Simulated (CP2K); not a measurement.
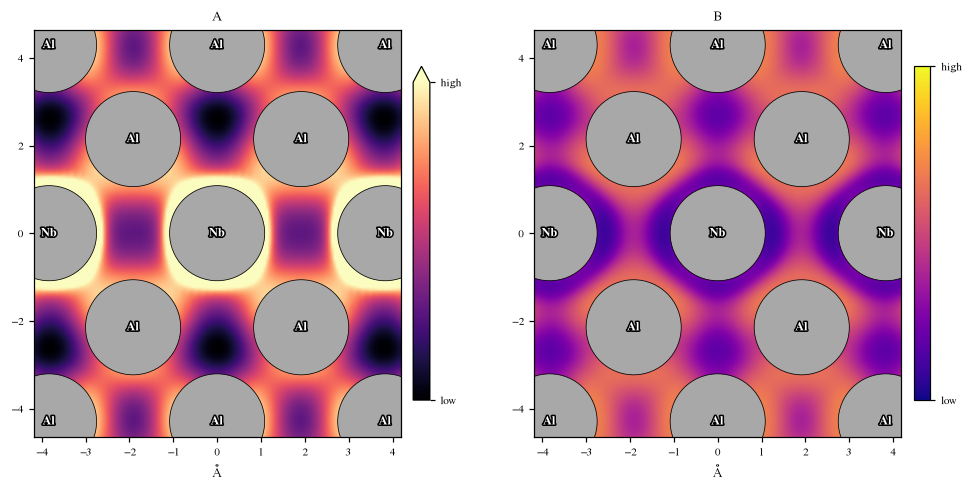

NbAl3: 2 fields on the (100) plane of the conventional cell, with unlabelled colour scales. Grey discs cover the atomic cores.

Space group I4/mmm; a structure from a database of computed crystals, not necessarily the ambient phase; computed pressure about 2 GPa in this cell.

Computed with CP2K, Kohn-Sham DFT of a periodic cell, PBE, GTH-PBE with UZH-TZVP basis.

The panels show electron localisation function and valence pseudo-density in some order. Assign them.

Answer. Panel A: valence pseudo-density. Panel B: electron localisation function. From the grid: Nb–Al (2.88 Å): ρ is about 0.25 e/Å³ halfway; the ELF is about 0.35 at the midpoint. Al–Al (2.88 Å): ρ is about 0.2 e/Å³ halfway; the ELF is about 0.60 at the midpoint.

Cost: a run of the PBE single point behind this (4 atoms in its input) needed 3.8 min on 2 MPI ranks of Intel Xeon Platinum 8375C (Ice Lake). The host was shared, so the time is rough.
